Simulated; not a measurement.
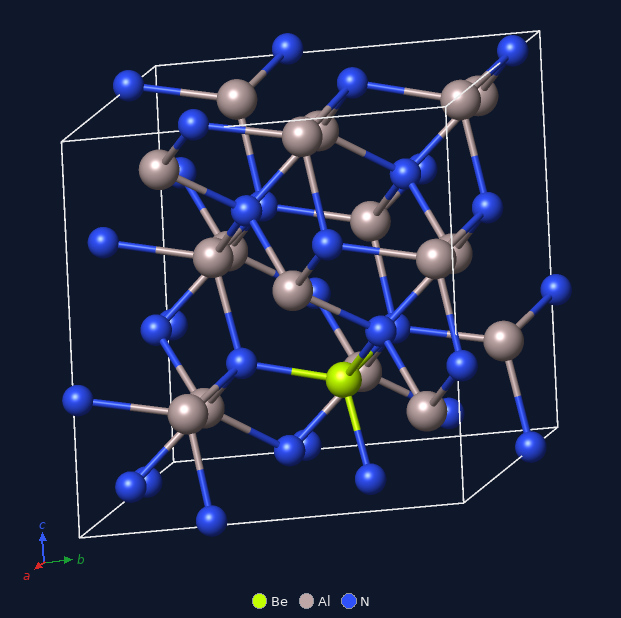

A ball-and-stick rendering, viewed slightly off an axis. Atoms at the boundary of the simulation cell (the box) are drawn once for each face, edge or corner they touch. Cell: a = 7.387 Å, b = 7.387 Å, c = 7.387 Å, α = 78.93°, β = 78.93°, γ = 78.93°.

What can be read from this drawing?

The stoichiometry is BeAl17N18. The lattice is rhombohedral (trigonal R) and the space group R3m (No. 160). Atoms per cell: 36 (1 Be, 17 Al, 18 N). Each Be atom has four N in a distorted tetrahedral arrangement at about 1.8 to 2.1 Å around it. The coordination shell of Al holds four N in a tetrahedral arrangement at about 1.9 Å. With all contacts inside bonding distance counted, the coordination numbers are N 4. The bonds build a three-dimensional framework.

It goes back to a structure listed in the Materials Project, repeated into a supercell with a point defect put in. The atoms were relaxed in a fixed cell with the program, DFT PBE, scalar-relativistic, plane waves, PAW.

The PBE relaxation behind this (36 atoms in its input) took 40 s of wall time on 8 threads of Arm Neoverse V2, with a peak memory of 1.1 GiB. Command: `dft run input.yaml --threads 8 --pin off --max-ram 16384MiB --backend cpu --events-out ev --progress --plain --runs-dir out`. The host was shared with other jobs. The program was a development build.
